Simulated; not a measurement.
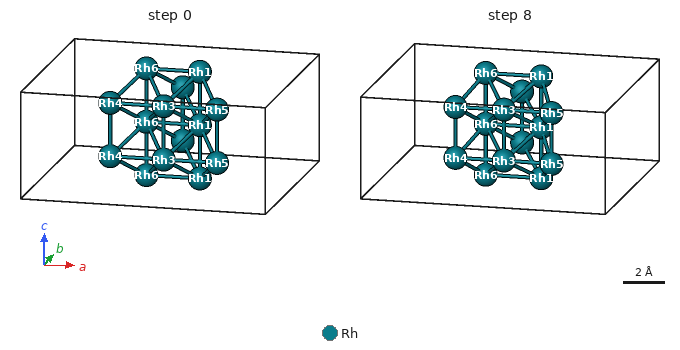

The structure of a wire of composition Rh before (left) and after (right) a relaxation, at one scale.

A ball-and-stick model of the 2 repeat of the cell, with the vacuum cut short, seen slightly off an axis.

Case: wire along [1 1 0], 6 atoms a period.

The calculation used DFT PBE, scalar-relativistic, plane waves, PAW. Set-up: plane-wave cutoff 420 eV; k-point mesh 1 × 1 × 20; occupations gaussian; smearing width 0.05 eV; no spin polarisation; cell relaxed at fixed a, b, alpha, beta, gamma; force threshold 0.02 eV/Å; at most 45 steps.

Summarise the run.

Answer. After 7 accepted moves (8 points after the start) the energy has fallen by 0.919 eV per cell of the calculation. The largest force component goes from 1.6 to 0.018 eV/Å. At 1 point the geometry stayed and the basis and grid were re-selected for the new cell (energy shift of 3.2 meV per cell of the calculation at most each time). The largest moves relative to the centre of the atoms, 0.28 Å, are those of Rh atoms. Along the periodic axis the drawn cell goes c 5.416 → 5.168 Å (−4.6 %). Some distances before and after: Rh–Rh 2.708 → 2.436 Å, Rh–Rh 2.708 → 2.576 Å, Rh–Rh 2.708 → 2.596 Å, Rh–Rh 2.708 → 2.815 Å. Among the angles between lasting bonds that change: Rh–Rh–Rh 60.0° → 66.2°, Rh–Rh–Rh 90.0° → 95.8°, Rh–Rh–Rh 60.0° → 65.2°.

Limits of the set-up: the k-point mesh may be coarse for a cell with partly filled bands.

The PBE cell relaxation behind this (6 atoms in its input) needed 1.7 min (wall time) on 4 threads of AMD EPYC 7R43 (Zen 3), with a peak memory of 1.1 GiB. The command was `dft run input.yaml --threads 4 --pin off --max-ram 11264MiB --backend cpu --events-out ev --progress --plain --runs-dir out`. The host was shared, so the time is rough. The program was a development build.
